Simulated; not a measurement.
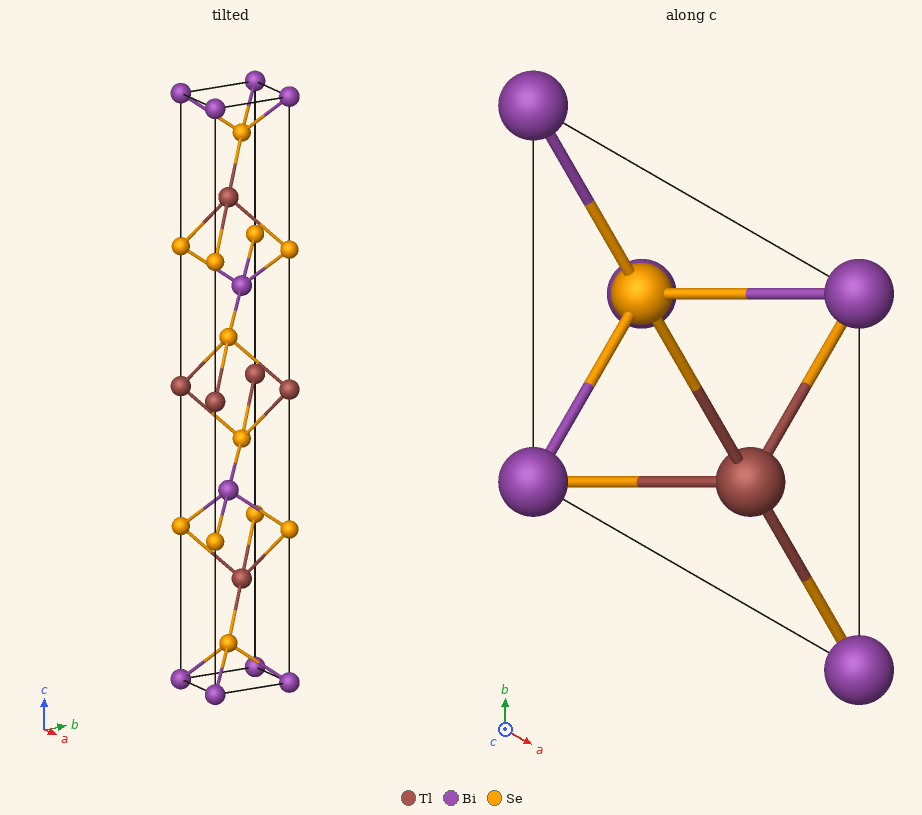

A ball-and-stick picture of a crystal structure, seen slightly off an axis and along the c axis. The frame is the conventional unit cell; atoms at its boundary are shown with their periodic copies. Cell: a = 4.28 Å, b = 4.28 Å, c = 22.83 Å, α = 90.00°, β = 90.00°, γ = 120.00°.

The model was built from a structure listed in the Materials Project. Earlier steps of the study may have refined or changed the cell and positions. The program was used for an electronic-structure calculation on it.

> Describe the arrangement of the atoms.

Formula: TlBiSe₂. It is rhombohedral (trigonal R), space group R-3m (No. 166). Type of structure: α-NaFeO₂ type. In the cell are 3 Tl, 3 Bi, 6 Se, which makes 3 formula units. The neighbours of Tl are six Se in a distorted octahedral arrangement at about 3.3 Å. Bi is coordinated by six Se in an octahedral arrangement at about 3.0 Å. Each Se atom is coordinated by three Tl and three Bi in a distorted octahedral arrangement (about 3.3 Å to Tl, 3.0 Å to Bi). The bonds build a three-dimensional framework.

Method used: DFT r2SCAN, scalar-relativistic, plane waves, PAW. It ran with a 500 eV plane-wave basis, k-points about 0.14 Å⁻¹ apart, Gaussian smearing of 0.02 eV, no spin polarisation.

> Is it conducting or gapped at this level?

A semiconductor at this level, with a gap of 0.46 eV, direct.

> Give the Bader charge of each element.

Tl +0.56 e; Bi +1.15 e; Se -0.86 e.

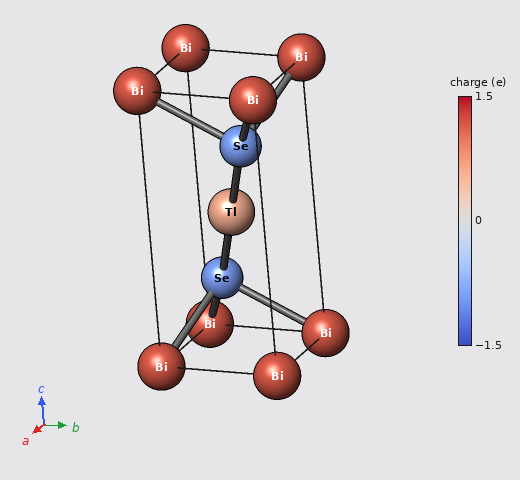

The atoms coloured by those charges. The run's cell of 4 atoms is drawn in a reduced setting, so axes and origin can differ from the first picture.

> Is the structure in equilibrium?

Yes. The largest force is 0.01 eV/Å. The pressure is 0.0 GPa, close to zero.

The r2SCAN single point behind this (4 atoms in its input) needed 4.7 min on one thread of AMD EPYC 7R13 (Zen 3). Launch command: `dft run input.yaml --threads 1 --pin off --max-ram 2560MiB --backend cpu --events-out ev --progress --plain --runs-dir out`. The host was shared, and the program was a development build.
